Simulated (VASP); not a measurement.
```
Al P
1.0
     5.45100    0.00000    0.00000
     0.00000    3.85444    0.00000
     0.00000    0.00000   37.19941
Al P
12 12
Direct
  0.56643 0.50000 0.22584
  0.98740 0.00000 0.26304
  0.49162 0.50000 0.31834
  0.99052 0.00000 0.36935
  0.49195 0.50000 0.42208
  0.99174 0.00000 0.47380
  0.49174 0.50000 0.52620
  0.99195 0.00000 0.57792
  0.49052 0.50000 0.63065
  0.99162 0.00000 0.68166
  0.48740 0.50000 0.73696
  0.06643 0.00000 0.77416
  0.76938 0.00000 0.20818
  0.23887 0.50000 0.26608
  0.74513 0.00000 0.31681
  0.24172 0.50000 0.37014
  0.74274 0.00000 0.42167
  0.24251 0.50000 0.47410
  0.74251 0.00000 0.52590
  0.24274 0.50000 0.57833
  0.74172 0.00000 0.62986
  0.24513 0.50000 0.68319
  0.73887 0.00000 0.73392
  0.26938 0.50000 0.79182
```

Method: VASP, Kohn-Sham DFT of a periodic cell, PBEsol, VASP PAW PBE potentials, recommended.

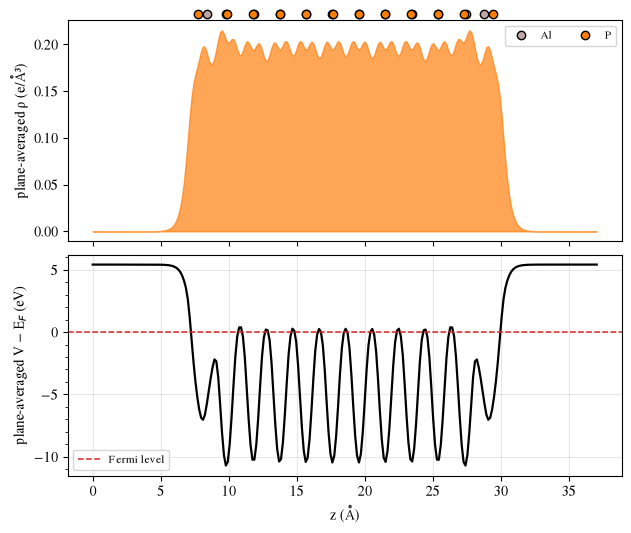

AlP (slab). Plane average of the electrostatic potential (local pseudopotential plus Hartree) felt by an electron and of the valence pseudo-density across the slab. Circles mark the heights of the atoms.

Core electrons are frozen (PAW), and the valence fields are smoothed inside the atomic spheres.

How far above the Fermi level of the calculation is the vacuum level?

5.4 eV. The slab has a gap, so where the Fermi level lies in it, or at its edge, is a convention, and this isn't a work function in the metallic sense.

What are the slab's thickness and the vacuum gap?

The outermost nuclei are 21.7 Å apart, in 14 atomic planes; the rest of the cell's height, 15.5 Å, is vacuum.

Time and hardware: the VASP run behind this took 5.5 min of wall time on 8 MPI ranks of Intel Xeon Platinum 8559C (Emerald Rapids). Command: `mpirun -np 8 vasp_std > vasp.out`. The host was shared with other jobs, which can slow a run.
